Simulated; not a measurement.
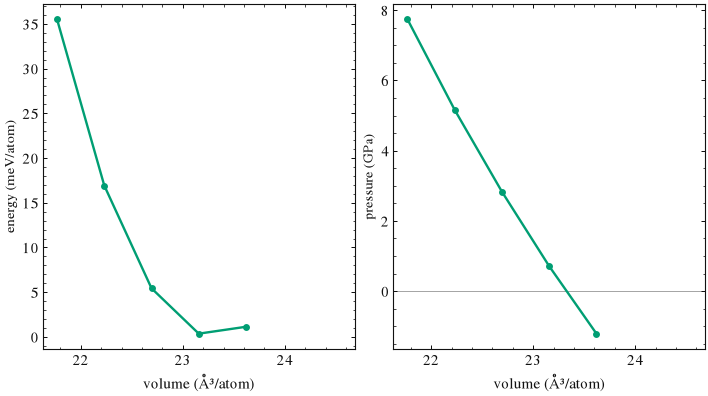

The plot gives the computed energy and pressure against volume for HfS₂, space group P-3m1 (No. 164).

Cell as given: a = 3.640 Å, b = 3.640 Å, c = 6.056 Å, α = 90.00°, β = 90.00°, γ = 120.00°; 3 atoms.

Computed with an electronic-structure code: plane-wave DFT, no spin polarisation; energies at scaled volumes of the given cell, shape and fractions fixed, counted from the fit's minimum, third-order Birch-Murnaghan fit. Level: r2SCAN.

```tsv
setting	value
k mesh	8×8×5
occupations	Fermi–Dirac
smearing width	0.05 eV
potentials	built-in PAW
wave cutoff	500 eV
density cutoff	2000 eV
```

The points at volume 24.08 Å³/atom and 24.55 Å³/atom are left out of the plot. What values does the calculation give there?

```json
{"volume (Å³/atom)": "24.08", "energy (meV/atom)": "7.17", "pressure (GPa)": "-2.94"}
{"volume (Å³/atom)": "24.55", "energy (meV/atom)": "17.99", "pressure (GPa)": "-4.52"}
```

Caveats: the atomic fractions, and in a volume scan the shape, are frozen while scaling, which makes layered, chain and framework solids too stiff.

The r2SCAN equation of state behind this (3 atoms in its input) took 40 s of wall time on 2 threads of Intel Xeon at 2.7 GHz. The host was shared, and the program was a development build.
